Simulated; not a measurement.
Run report: OsSi12C12O4, geometry relaxation (part 1 of 4)

The run: geometry relaxation of OsSi12C12O4 (slab, 29 atoms in the cell). Method and program: DFT PBE+D3(BJ), scalar-relativistic, plane waves, PAW, no spin polarisation.

The structure derives from an entry of the Crystallography Open Database. The input holds or restrains some coordinates. Forces given for the steps count only the free coordinates. It belongs to a series of runs on one base structure; here: 1 OsO4 a cell, donor, over a bridge C-Si site. Figures and captions count atoms from 1; the log counts them from 0 in places.

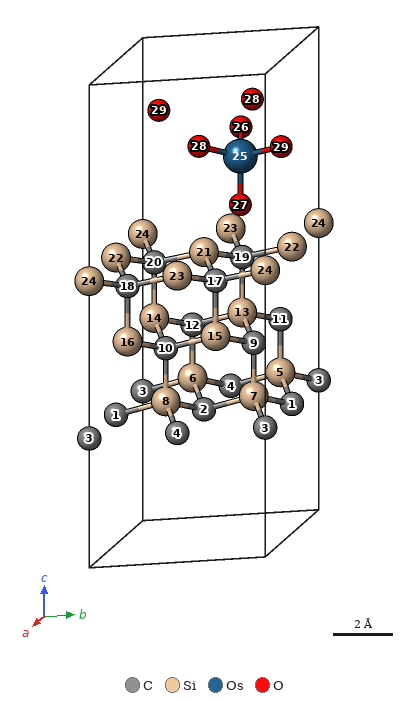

Figure 1. The input geometry (ball-and-stick view of the cell of the calculation, with the vacuum cut short, seen slightly off an axis; bonded neighbours outside the cell are drawn too; atoms are numbered from 1 in the order of the input). An atom can appear more than once, as a periodic image.

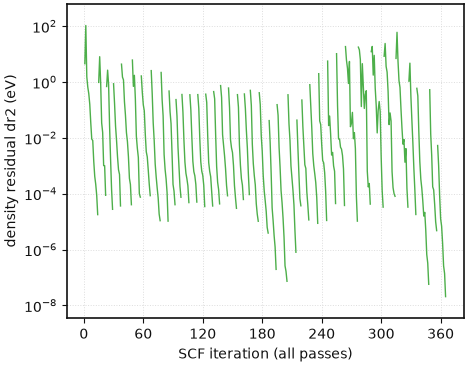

Figure 2. Convergence of the self-consistent field: density residual dr2 against the SCF iteration. The dotted lines part the SCF passes of the relaxation: geometry steps, rejected trials and re-solves on a re-selected basis. The 40 passes take 5 to 14 iterations each, 365 in all.

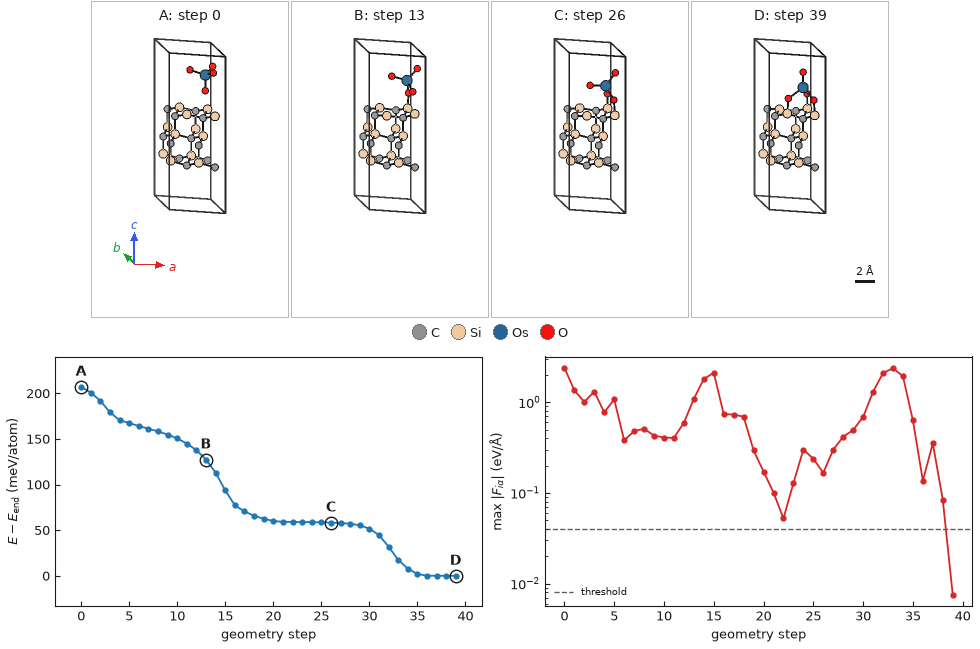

Figure 3. Frames of the restrained relaxation (ball-and-stick view of the cell of the calculation, with the vacuum cut short (origin shifted), seen slightly off an axis) above the curves, on which the letters mark them (the first geometry is step 0 here and step 1 in the log).

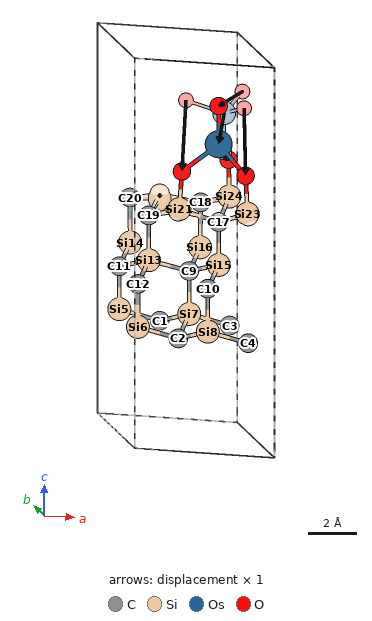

Figure 4. Start (faint) and end (solid) with the displacements as black arrows, at true length (ball-and-stick view of the cell of the calculation, with the vacuum cut short (origin shifted), seen slightly off an axis). The energy falls by 207 meV per atom in 39 geometry steps. The largest force component goes from 2.4 to 0.0075 eV/Å. O26 moves most: 3.07 Å. Largest moves by element: O 3.07 Å, Os 1.45 Å, Si 0.21 Å, C 0.08 Å. The cell stays as it was. Among the contacts that change: Si21–O26 4.729 → 1.647 Å, Si23–O28 4.605 → 1.647 Å, Si24–O27 2.419 → 1.647 Å, Os25–O26 1.720 → 1.946 Å. New bonds form: Si21–O26 (4.73 → 1.65 Å), Si23–O28 (4.61 → 1.65 Å), Si24–O27 (2.42 → 1.65 Å). Among the angles that change: O26–Os25–O27 109.5° → 91.9°, O26–Os25–O29 109.5° → 123.9°, Si13–C19–Si22 106.3° → 98.5°. (Atoms are counted from 1 in the order of the input.)

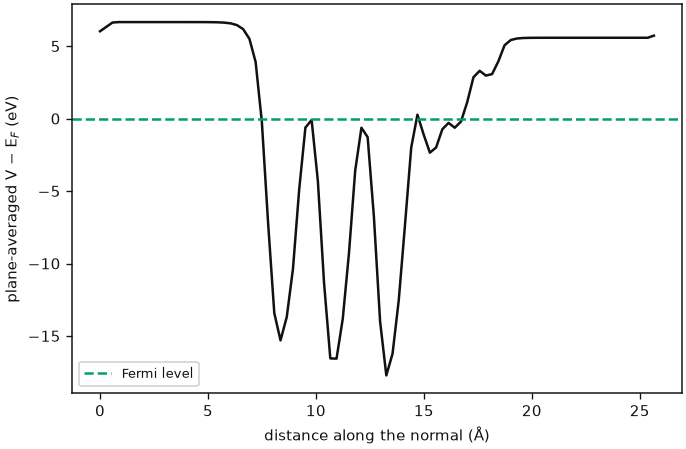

Figure 5. Plane average of the electrostatic potential energy of an electron across the cell, from the Fermi level. The vacuum level lies 5.58 eV above the Fermi level on the upper side and 6.67 eV on the lower.

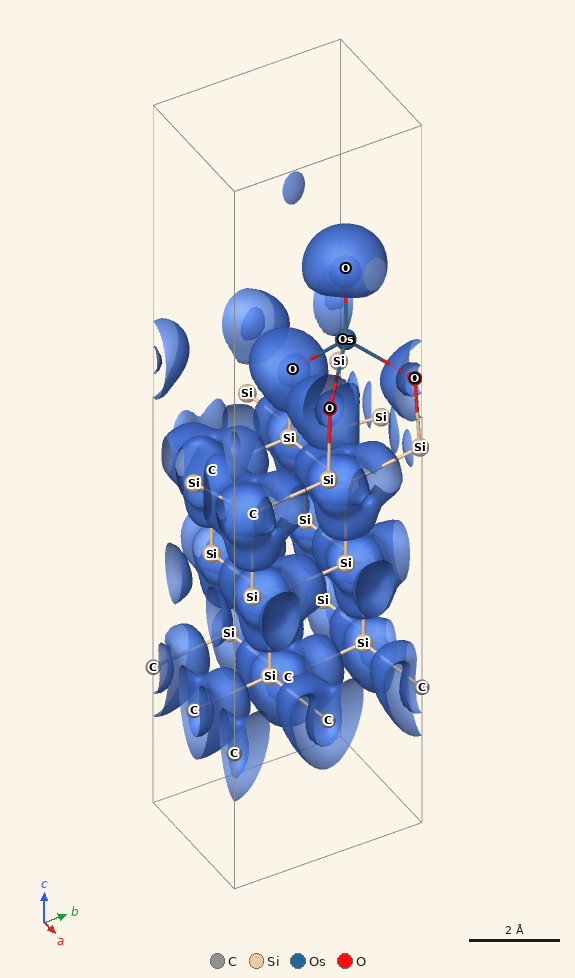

Figure 6. Isosurface of the ELF at 0.7 (blue), seen at an oblique angle. Only the valence region is drawn (cores and ρ < 0.01 e/Å³ removed). Sticks mark near contacts. Along the contacts the grid gives the following. Si–O (1.65 Å): the ELF peaks at about 0.85 between the atoms (a polar covalent bond). Os–O (1.68 Å): the ELF is about 0.40 at the midpoint. The fields are those of the smooth PAW valence density.

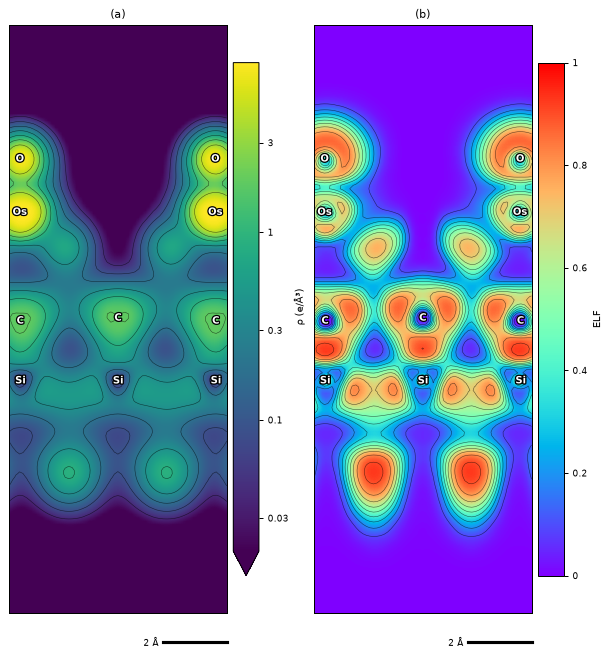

Figure 7. (a) valence electron density; (b) electron localisation function on the (010) plane of the calculation cell, a cut from vacuum to vacuum. Atoms in the plane: Si, C, Os and O. Os–O (1.68 Å): ρ at the midpoint is about 2.1 e/Å³; the ELF is about 0.40 at the midpoint. Si–C (1.87 Å): ρ is about 0.89 e/Å³ halfway; the ELF peaks at about 0.95 between the atoms, which marks a covalent bond. The density dies away to nearly zero in the vacuum. The strong features right at Os lie inside the PAW spheres (semicore, d or f shells) and say nothing about bonding.

The input that produced these results follows, with the program's output.

Input
```yaml
crystal:
  lattice:
    - [6.1499993378, 0.0, 0.0]
    - [-3.0749996689, 5.3260556598, 0.0]
    - [0.0, 0.0, 25.942435111]
  atoms:
    - { symbol: C, position: [0.5, 0.0, 0.3083750606] }
    - { symbol: C, position: [0.5, 0.5, 0.3083750606] }
    - { symbol: C, position: [0.0, 0.0, 0.3083750606] }
    - { symbol: C, position: [0.0, 0.5, 0.3083750606] }
    - { symbol: Si, position: [0.1666666667, 0.8333333333, 0.3325702326] }
    - { symbol: Si, position: [0.1666666667, 0.3333333333, 0.3325702326] }
    - { symbol: Si, position: [0.6666666667, 0.8333333333, 0.3325702326] }
    - { symbol: Si, position: [0.6666666667, 0.3333333333, 0.3325702326] }
    - { symbol: C, position: [0.6666666667, 0.8333333333, 0.4051557485] }
    - { symbol: C, position: [0.6666666667, 0.3333333333, 0.4051557485] }
    - { symbol: C, position: [0.1666666667, 0.8333333333, 0.4051557485] }
    - { symbol: C, position: [0.1666666667, 0.3333333333, 0.4051557485] }
    - { symbol: Si, position: [0.3333333333, 0.6666666667, 0.4275937084] }
    - { symbol: Si, position: [0.3333333333, 0.1666666667, 0.4275937084] }
    - { symbol: Si, position: [0.8333333333, 0.6666666667, 0.4275937084] }
    - { symbol: Si, position: [0.8333333333, 0.1666666667, 0.4275937084] }
    - { symbol: C, position: [0.8333333333, 0.6666666667, 0.5034300788] }
    - { symbol: C, position: [0.8333333333, 0.1666666667, 0.5034300788] }
    - { symbol: C, position: [0.3333333333, 0.6666666667, 0.5034300788] }
    - { symbol: C, position: [0.3333333333, 0.1666666667, 0.5034300788] }
    - { symbol: Si, position: [0.5, 0.5, 0.5233924339] }
    - { symbol: Si, position: [0.5, 0.0, 0.5233924339] }
    - { symbol: Si, position: [0.0, 0.5, 0.5233924339] }
    - { symbol: Si, position: [0.0, 0.0, 0.5233924339] }
    - { symbol: Os, position: [0.9166666667, 0.8333333333, 0.6764235578] }
    - { symbol: O, position: [0.6205195233, 0.7464902849, 0.6985224855] }
    - { symbol: O, position: [0.9166666667, 0.8333333333, 0.6101229197] }
    - { symbol: O, position: [1.003501959, 0.6240295241, 0.6985224855] }
    - { symbol: O, position: [1.1259785177, 1.1294801911, 0.6985224855] }
basis:
  ecutwfc: 420
kpoints:
  mp_grid: { grid: [3, 3, 1] }
hamiltonian:
  xc: pbe
  dispersion: d3bj
scf:
  occupations: { method: gaussian, width: 0.05 }
output:
  forces: true
  eigenvalues: true
  write_density: true
  write_potential: true
  elf: true
  volumetric_format: npy
relax:
  adjacent_minimum: "off"
  f_tol: 0.04
  max_steps: 100
  constraints: [{ sites: [0, 1, 2, 3, 4, 5, 6, 7, 8, 9, 10, 11] }]
efield:
  axis: 3
  dipole_correction: true
  ramp_width: 0.04
```

Run as:
```bash
dft run input.yaml --threads 2 --pin off --max-ram 5120MiB --backend cpu --events-out ev --progress --plain --runs-dir out
```

Output
```
Engine: dft, aarch64-unknown-linux-gnu
Pseudopotentials: kind: paw
Pseudopotential: C, paw, valence charge 4, recommended cutoff 420 eV (normal), C.paw
Pseudopotential: Si, paw, valence charge 4, recommended cutoff 420 eV (normal), Si.paw
Pseudopotential: Os, paw, valence charge 16, recommended cutoff 420 eV (normal), Os.paw
Pseudopotential: O, paw, valence charge 6, recommended cutoff 420 eV (normal), O.paw
Functional definition: PBE
  parameter kappa = 0.804
  parameter beta = 0.06672455060314922
  exchange = pbe_x(kappa = kappa, mu = beta*pi^2/3)
  correlation = pbe_c(beta = beta)
Crystal: 29 atoms, lattice volume = 849.751 Å³
Basis set: ecut = 420 eV, 16581 PW (Γ), exchange–correlation on 90×90×360 points (8 copies of the dense FFT grid, shifted against one another)
Bands: 97, of which v1, the nominal top of the filled ones, is band 68 counted from 1 (67 counted from 0)
Symmetry: 1 space group operations
Space group: P1 (ITA 1), of the structure as read, at distance tolerance 9.5e-5 Å
k-points: 5 of 9 (time reversal used)
Non-local potential: C, projectors of the file, l = 0: 2, l = 1: 2, l = 2: 1
Non-local potential: Si, projectors of the file, l = 0: 2, l = 1: 2, l = 2: 2
Non-local potential: Os, projectors of the file, l = 0: 3, l = 1: 2, l = 2: 2, l = 3: 1
Non-local potential: O, projectors of the file, l = 0: 2, l = 1: 2, l = 2: 1
PAW form: soft (Blöchl's): semilocal exchange-correlation on the pseudo side does not see the compensation charge
PAW one-centre angular grid: C, 110 points (default); XC on 64 Gauss nodes
PAW one-centre angular grid: Si, 110 points (default); XC on 64 Gauss nodes
PAW one-centre angular grid: Os, 590 points (default); XC on 64 Gauss nodes
PAW one-centre angular grid: O, 110 points (default); XC on 64 Gauss nodes
Initial density: superposition of atomic densities (neutral atoms: chi_scale 0, normalization atom), corrected by the library's trained network
Initial wavefunctions: pseudopotential atomic-orbital guess
Functional: x = pbe(κ = 0.804, μ = 0.2195149727645171), c = pbe(β = 0.06672455060314922)
```

The PBE+D3(BJ) relaxation behind this (29 atoms in its input) took 29 min on 2 threads of Arm Neoverse V1, with a peak memory of 1.6 GiB. The host was shared, so the time is rough. The program was a development build.
